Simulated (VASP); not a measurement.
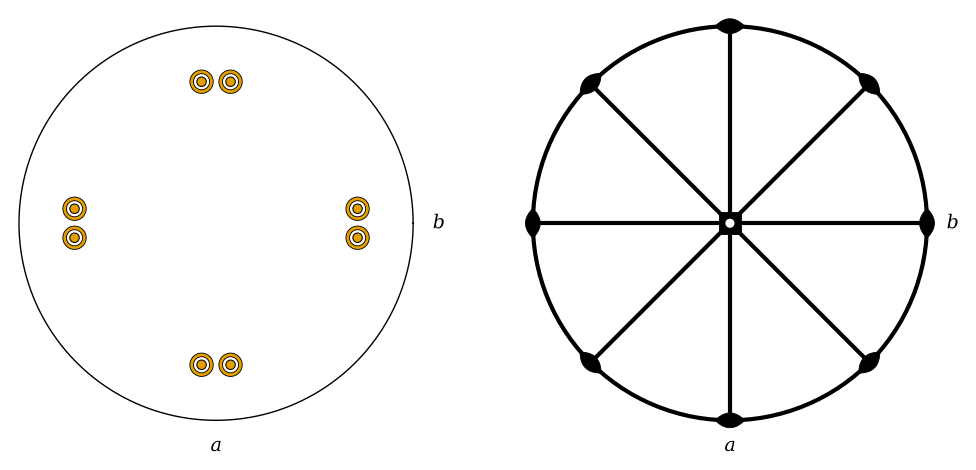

Stereographic projection: filled dots lie in the upper hemisphere, open rings in the lower; heavy lines are mirror planes (a heavy rim: a mirror in the plane of the page); lens, triangle, square and hexagon are 2-, 3-, 4- and 6-fold axes, a lens in an open square is −4, a triangle in an open hexagon −6; thin dashed diameters join the ends of axes that lie in the page; a small open circle marks inversion. The c axis points at the viewer. Left: one general form; right: the symmetry elements. Computed from the symmetry operations of a computed or model structure of composition PbBrF.

### Name the crystal class.

4/mmm (D4h), order 16, tetragonal system: one fourfold axis, four twofold axes, five mirror planes, an inversion centre.

### Which physical properties does it allow?

It is centrosymmetric, so neither piezoelectric nor pyroelectric; it is not chiral.

Run time: the PBE single point behind this (6 atoms in its input) needed 56 s on one MPI rank of Intel Xeon 6975P-C (Granite Rapids). Launch command: `mpirun -np 1 vasp_std > vasp.out`. The host was shared with other jobs, which can slow a run.
